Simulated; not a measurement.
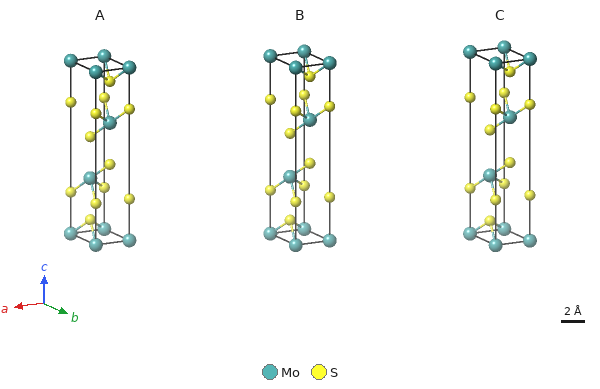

3 geometries from one relaxation of solid MoS₂ (set up in R-3m) (coarse preliminary run), in shuffled order. The picture is a ball-and-stick view of the conventional cell (3 times the calculation's cell), seen from a free direction. Lengths and directions refer to the drawn axes.

These are results of DFT PBE+D3(BJ), scalar-relativistic, plane waves, PAW, not measurements. Settings: plane-wave cutoff 420 eV; k-point mesh 9 × 9 × 9; occupations gaussian; smearing width 0.1 eV; no spin polarisation; cell and atoms relaxed; force threshold 0.05 eV/Å; at most 80 steps.

**Order the frames from highest to lowest energy.**

C, A, B. They are steps 0, 1, 3, at +24.6 meV per atom, +8.9 meV per atom relative to the last. The largest moves relative to the cell, 0.10 Å, are those of S atoms. Mo stays in place. The drawn cell changes as follows: a = b 3.171 → 3.143 Å (−0.9 %), c 18.345 → 17.921 Å (−2.3 %); the volume changes by −4.0 %. Some distances before and after: Mo–S 2.385 → 2.416 Å. Bond angles that change, for instance: S–Mo–S 83.3° → 81.2°, S–Mo–S 96.7° → 98.8°, Mo–S–Mo 83.3° → 81.2°. The space group stays R-3m (No. 166). After 2 accepted moves (3 points after the start) the energy has fallen by 24.6 meV per atom. The largest force component goes from 1 to 0.044 eV/Å. The pressure goes from 3.95 to −0.10 GPa. The SCF was repeated once at an unchanged geometry on a basis and grid sized afresh for the cell, which shifted the energy by 0.1 meV per atom at most.

A run of the PBE+D3(BJ) cell relaxation behind this (3 atoms in its input) took 29 s of wall time on one thread of Intel Xeon Platinum 8259CL (Skylake/Cascade Lake). Launch command: `dft run input.yaml --threads 1 --pin off --max-ram 2560MiB --backend cpu --events-out ev --progress --plain --runs-dir out`. The host was shared, and the program was a development build.
